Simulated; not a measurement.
## YPb$_{3}$: 5 runs along one coordinate

System: YPb$_{3}$ (Pm-3m, 4 atoms in the cell).
Method: Kohn-Sham DFT of a periodic cell, PBE, built-in PAW, no spin polarisation.

The 5 runs differ only in the geometry, by an even scaling of the cell at fixed fractional positions. The structure derives from an entry of the Crystallography Open Database.

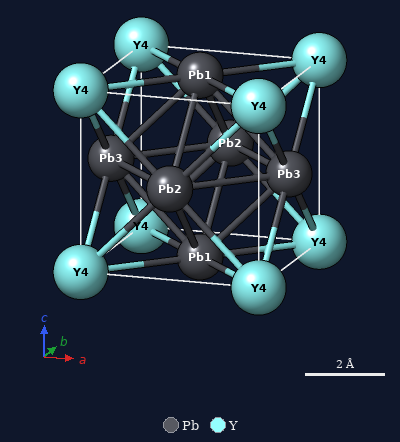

Figure 1. The structure of run 3 (ball-and-stick view of the cell of the calculation, seen slightly off an axis; atoms are numbered from 1 in the order of the input).

## Input of run 3
```yaml
crystal:
  lattice:
    - [4.7816903017, 0.0, 0.0]
    - [0.0, 4.7816903017, 0.0]
    - [0.0, 0.0, 4.7816903017]
  atoms:
    - { symbol: Pb, position: [0.5, 0.5, 0.0] }
    - { symbol: Pb, position: [0.5, 0.0, 0.5] }
    - { symbol: Pb, position: [0.0, 0.5, 0.5] }
    - { symbol: "Y", position: [0.0, 0.0, 0.0] }
hamiltonian:
  xc: pbe
  pseudopotentials: { kind: paw }
kpoints:
  mp_grid: { grid: [6, 6, 6] }
scf:
  occupations: { method: fermi_dirac, width: 0.05 }
output:
  forces: true
  stress: true
  eigenvalues: true
```

Command:
```bash
dft run input.yaml --threads 2 --pin off --max-ram 5120MiB --backend cpu --events-out ev --progress --plain --runs-dir out
```

Lattice vectors (Å) and fractional positions of run 3:
```
   4.781690    0.000000    0.000000
   0.000000    4.781690    0.000000
   0.000000    0.000000    4.781690
Pb  0.500000  0.500000  0.000000
Pb  0.500000  0.000000  0.500000
Pb  0.000000  0.500000  0.500000
Y   0.000000  0.000000  0.000000
```

Run 2 differs from it as follows:
```diff
-    - [4.7816903017, 0.0, 0.0]
-    - [0.0, 4.7816903017, 0.0]
-    - [0.0, 0.0, 4.7816903017]
+    - [4.7489379703, 0.0, 0.0]
+    - [0.0, 4.7489379703, 0.0]
+    - [0.0, 0.0, 4.7489379703]
```

## Results, with one run withheld

```csv
run,volume per atom (Å³),"free energy per atom, from the lowest run given (meV)",pressure (GPa)
1,26.217,64.83,7.30
2,26.775,?,?
3,27.333,25.15,4.21
4,29.006,0.68,0.67
5,29.564,0.00,−0.27
```

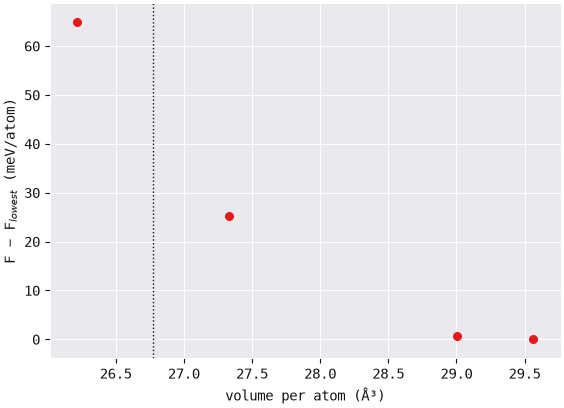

Figure 2. Free energy per atom of the runs given; the dotted line marks run 2.

Estimate the energy of run 2 from the others.

A quadratic polynomial in V^(−2/3) (the Birch–Murnaghan form), fitted to the 4 runs given, misses them by at most 0.08 meV per atom. With x = V^(−2/3) − 0.10851 Å⁻², it reads F = 11.283 + 6587.1 x + 9.4934e+05 x² (meV per atom). At run 2 it gives 42.37 meV per atom, and the run itself gives 42.30. The slope of the fit gives a pressure −dF/dV of 5.66 GPa there, and the run prints 5.67 GPa. The fit has its minimum at 29.374 Å³ per atom, where V d²F/dV² gives 50.8 GPa: the bulk modulus at this level, since symmetry fixes the shape and the positions.

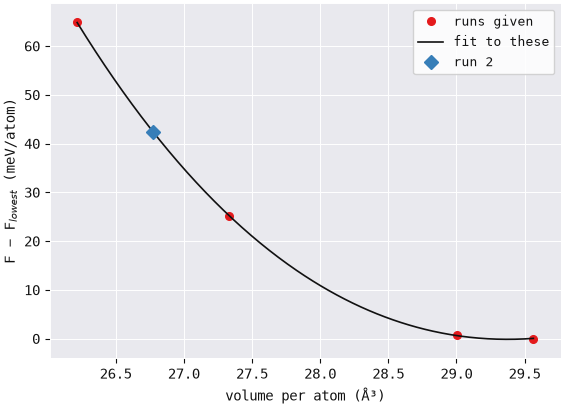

Figure 3. The fit and the withheld run.

## Output, shortened to warnings, some set-up lines, iterations and results (run 2)
```
Basis set: ecut = 420 eV, 2103 PW (Γ), exchange–correlation on 64×64×64 points (8 copies of the dense FFT grid, shifted against one another)
Symmetry: 48 space group operations
k-points: 20 of 216
Initial density: superposition of atomic densities (neutral atoms: chi_scale 0, normalization atom), corrected by the library's trained network
[...]
SCF iter   1: F=—  HF=-39568.929290 eV  |F-HF|=—  |Δ(HF+E_count)|=         —  Δρ=1.11e-3  dr2=1.31e-3  ethr=1.77e-3  ⟨swp⟩=7.3  Hψ=2840  notcnv=0
SCF iter   2: F=—  HF=-39568.931233 eV  |F-HF|=—  |Δ(HF+E_count)|=   1.94e-3  Δρ=7.03e-4  dr2=3.23e-4  ethr=2.48e-6  ⟨swp⟩=2.5  Hψ=1431  notcnv=0  defer=3
SCF iter   3: F=—  HF=-39568.931294 eV  |F-HF|=—  |Δ(HF+E_count)|=   6.08e-5  Δρ=1.14e-4  dr2=2.08e-5  ethr=6.10e-7  ⟨swp⟩=2.0  Hψ=735  notcnv=0  defer=3
SCF iter   4: F=—  HF=-39568.931283 eV  |F-HF|=—  |Δ(HF+E_count)|=   1.14e-5  Δρ=4.00e-5  dr2=2.55e-6  ethr=3.92e-8  ⟨swp⟩=2.5  Hψ=1090  notcnv=0  defer=3
SCF iter   5: F=-39568.931283 eV  HF=-39568.931283 eV  |F-HF|=1.38e-8  |Δ(HF+E_count)|=   1.80e-7  Δρ=8.19e-6  dr2=5.13e-8  ethr=4.81e-9  ⟨swp⟩=2.0  Hψ=762  notcnv=0  defer=3
SCF iter   6: F=-39568.931283 eV  HF=-39568.931283 eV  |F-HF|=8.73e-11  |Δ(HF+E_count)|=   6.80e-9  Δρ=1.83e-6  dr2=4.98e-9  ethr=9.68e-11  ⟨swp⟩=4.5  Hψ=2974  notcnv=0
SCF 1 converged in 6 iterations: F = -39568.931283 eV  dr2 = 4.98e-9
SCF converged after 6 iterations
Free energy (F): -39568.931283 eV
Harris-Foulkes:  -39568.931283 eV  (|F-HF|=8.73e-11)
Internal energy: -39568.911511 eV  (E = F + TS)
E sigma→0 (E₀):  -39568.921397 eV
Entropy (-TS):   -0.019772 eV (-4.943 meV/atom)
Fermi energy:    12.921951 eV
--- Per-component energies (eV) ---
  E_band       = -127.654185
  E_kinetic    = 1181.475170
  E_local      = -3377.584489  (includes V_loc(G=0)·N_el)
  E_nonlocal   = 1098.833403
  E_hartree    = 1318.137395
  E_xc         = -837.979068
  E_vxc        = -600.259276  (∫ρ·V_xc dr)
  E_paw        = -34047.331531  (= ΣΔE_a)
  E_vpaw       = -1066.395738  (= ΣTr[D̂ρ^β])
  E_aug_tail   = 0.000132  (compensation charges beyond the density's cutoff)
  E_ewald      = -4904.462524
  E_smearing   = -0.019772  (= −TS)
  E_closure    = 0.000000  (closes the sum)
  Σ components = -39568.931283   (vs F -39568.931283, Δ=0.00e0)
--- Forces (eV/Å), atoms counted from 1 ---
  atom   1  Pb     0.00000000     0.00000000     0.00000000
  atom   2  Pb    -0.00000000    -0.00000000     0.00000000
  atom   3  Pb     0.00000000    -0.00000000    -0.00000000
  atom   4  Y     -0.00000000    -0.00000000     0.00000000
  max |Σ_I F_I| component: 3.23e-29 eV/Å
--- Stress (GPa, compression-positive) ---
        5.669176       0.000000       0.000000
        0.000000       5.669176       0.000000
        0.000000       0.000000       5.669176
  P = ⅓ Tr σ = 5.6692 GPa (56.692 kbar)
```

Notes: Spin–orbit coupling is left out, which matters for Pb.

Cost: 5 timed runs behind this (PBE single point; inputs of 4 atoms) took 1.5 to 1.9 s of wall time each (median 1.6 s), on 2 threads of AMD EPYC 7B13 (Zen 3). The hosts were shared, so the times are rough. The program was a development build.
